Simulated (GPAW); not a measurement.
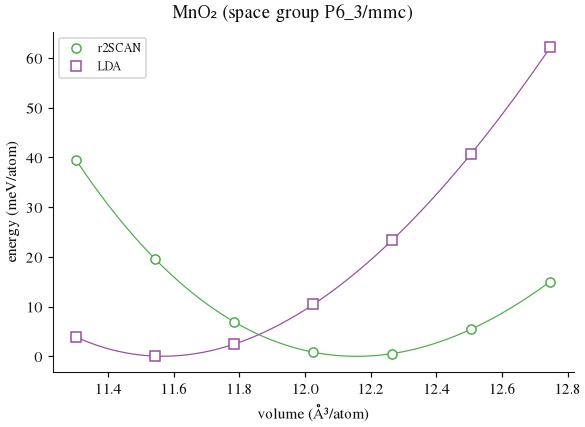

The figure shows the energy against volume, with one curve for each functional, for MnO₂ (space group P6_3/mmc).

How it was computed, with GPAW 26.7.0: PAW DFT in plane waves, on a grid or in atomic orbitals, collinear spins; energies at scaled volumes of the given cell, shape and fractions fixed, counted from the fit's minimum, third-order Birch-Murnaghan fit. All runs: collinear spin.

```tsv
setting	value
k mesh	7×7×2
occupations	Fermi–Dirac
smearing width	0.05 eV
potentials	GPAW PAW data sets (gpaw data 1.2.1)
wave cutoff	800 eV
```

Order the curves by fitted equilibrium volume, smallest first.

LDA 11.567, r2SCAN 12.157 Å³/atom.

Order the curves by fitted bulk modulus, smallest first.

r2SCAN 183.9, LDA 196.9 GPa.

Note: the atomic fractions, and in a volume scan the shape, are frozen while scaling, which makes layered, chain and framework solids too stiff.

Wall time of the runs with 6 atoms in the input: LDA equation of state, 4.4 min on 4 MPI ranks of Arm Neoverse V1; r2SCAN equation of state, 8.1 min on 4 MPI ranks of Arm Neoverse V2. The times give a sense of scale, and aren't a controlled comparison. The hosts were shared, so the times are rough.
